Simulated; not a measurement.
Given this structure:

```yaml
crystal:
  lattice:
    - [3.38457, 0.00000, 0.00000]
    - [-1.69229, 2.93112, 0.00000]
    - [0.00000, 0.00000, 3.89384]
  atoms:
    - { symbol: Zr, position: [0.00000, 0.00000, 0.00000] }
    - { symbol: N, position: [0.66667, 0.33333, 0.75364] }
    - { symbol: N, position: [0.33333, 0.66667, 0.24636] }
```

**Summarise the structure in words.**

The stoichiometry is ZrN2. The symmetry is that of P-3m1 (No. 164), on a primitive hexagonal lattice. In terms of structure types, this is cadmium iodide (CdI₂, 1T) type. Content of the cell: 1 Zr, 2 N (Z = 1). The coordination shell of Zr holds six N in a distorted octahedral arrangement at 2.18 Å. N bonds to three Zr in a trigonal pyramidal arrangement at 2.18 Å. Some metal-metal contacts may not be counted. The contacts within bonding distance build ZrN2 layers parallel to (001).

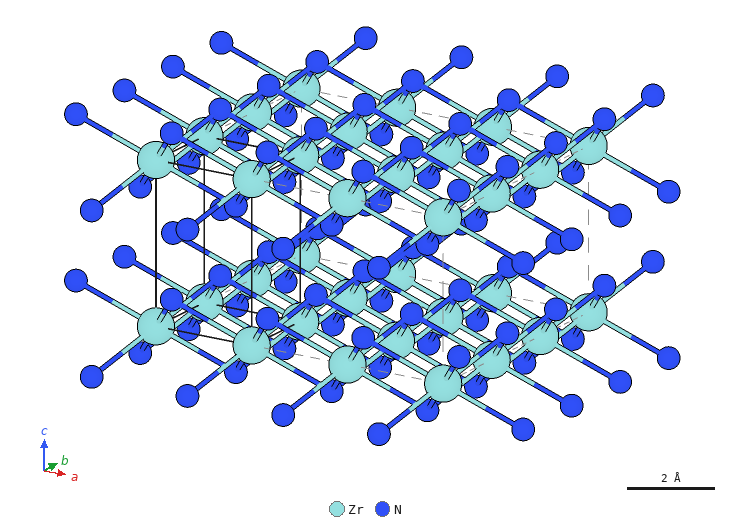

A ball-and-stick rendering, viewed slightly off an axis. A 3×3×1 array of cells is drawn; the conventional unit cell has the solid edges. Some atoms of the next cells are drawn as well. Colours: zirconium light teal, nitrogen blue.

Its origin is a structure based on an entry of the Materials Project. This is the structure after a relaxation with the program, DFT PBE+D3(BJ), scalar-relativistic, plane waves, PAW.

Time and hardware: the PBE+D3(BJ) cell relaxation behind this (3 atoms in its input) took 9.8 s on 2 threads of Arm Neoverse V2, with a peak memory of 0.39 GiB. Command: `dft run input.yaml --threads 2 --pin off --max-ram 5120MiB --backend cpu --events-out ev --progress --plain --runs-dir out`. The host was shared with other jobs. The program was a development build.
